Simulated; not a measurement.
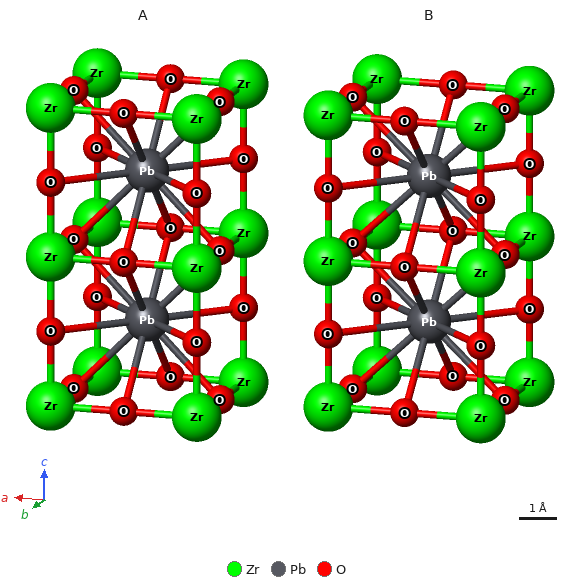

Two geometries of solid ZrPbO3 (built on the database structure type) at its r2SCAN-relaxed geometry: one is the relaxed structure, the other was perturbed away from it. Style: ball-and-stick. Shown: the cell of the calculation, repeated 1 × 1 × 2 with one cell outlined, from a free direction.

Level of theory: DFT, r2SCAN, plane waves, PAW. Set-up: plane-wave cutoff 500 eV; k-point mesh 6 × 6 × 6; occupations fixed; no spin polarisation.

Which one is perturbed?

Structure B is the perturbed one. The cell is strained by −2.2 % along c and +4.3 % across it (volume +6.4 %). The atoms and the free axis were relaxed with r2SCAN under that strain, and this is a single point on that geometry. It costs 52.7 meV per atom. Pressure: 0.0 GPa before, −8.3 GPa after. The principal stresses (compression positive) are 0.0 GPa along c and −12.5 GPa across it. All forces vanish by symmetry. The band gap: 2.85 eV before, 2.34 eV after. Near-neighbour distances before and after: O–Pb 2.941 → 2.974 to 3.068 Å, O–Zr 2.080 → 2.035 to 2.169 Å. The space group (tolerance 0.01 Å) goes from Pm-3m (No. 221) to P4/mmm (No. 123).

Run times: of two timed runs behind this (r2SCAN single point; inputs of 5 atoms), the shorter took 2.5 s of wall time and the longer 3.8 s, on 4 threads of Intel Xeon Platinum 8259CL (Skylake/Cascade Lake). The hosts were shared, and the program was a development build.
